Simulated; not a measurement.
Consider TaTe₄.

```cif
data_structure
_symmetry_space_group_name_H-M 'P 1'
_symmetry_Int_Tables_number 1
_cell_length_a 6.5179
_cell_length_b 6.5179
_cell_length_c 6.7527
_cell_angle_alpha 90.000
_cell_angle_beta 90.000
_cell_angle_gamma 90.000
_cell_volume 286.88
loop_
_atom_site_label
_atom_site_type_symbol
_atom_site_fract_x
_atom_site_fract_y
_atom_site_fract_z
_atom_site_occupancy
Ta1 Ta 0.00000 0.00000 0.75000 1
Ta2 Ta 0.00000 0.00000 0.25000 1
Te1 Te 0.14436 0.32438 0.50000 1
Te2 Te 0.67562 0.14436 0.50000 1
Te3 Te 0.85564 0.67562 0.50000 1
Te4 Te 0.32438 0.85564 0.50000 1
Te5 Te 0.85564 0.32438 0.00000 1
Te6 Te 0.32438 0.14436 0.00000 1
Te7 Te 0.14436 0.67562 0.00000 1
Te8 Te 0.67562 0.85564 0.00000 1
```

Space group P4/mcc.

The calculation used an electronic-structure code, DFT PBEsol, scalar-relativistic, plane waves, PAW.

### What will maps of the valence pseudo-density and electron localisation function show?

Te–Te (2.96 Å): ρ is about 0.34 e/Å³ halfway; the ELF peaks at about 0.60 between the atoms.

### Does the calculation make it a metal, or give it a gap?

It has no gap at the Fermi level in this calculation; for some compounds with open d or f shells that is a failure of the functional, or of the magnetic order tried, and not a property.

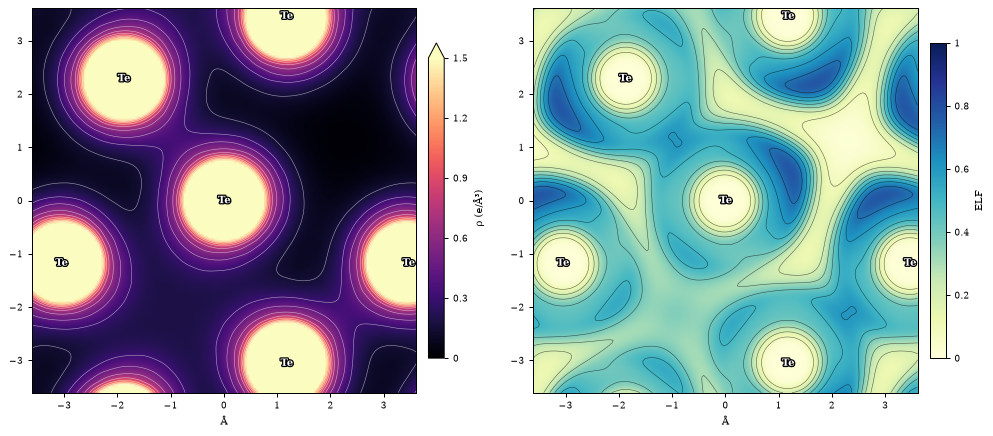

Computed valence pseudo-density and electron localisation function on the (001) plane of the conventional cell, in this order. 

Core electrons are frozen (PAW), and the valence fields are smoothed inside the atomic spheres.

Time and hardware: the PBEsol cell relaxation behind this (10 atoms in its input) took 2.6 min on 2 threads of Arm Neoverse V2, with a peak memory of 1.1 GiB. Command: `dft run input.yaml --threads 2 --pin off --max-ram 7168MiB --backend cpu --events-out ev --progress --plain --runs-dir out`. The host was shared, so the time is rough. The program was a development build.
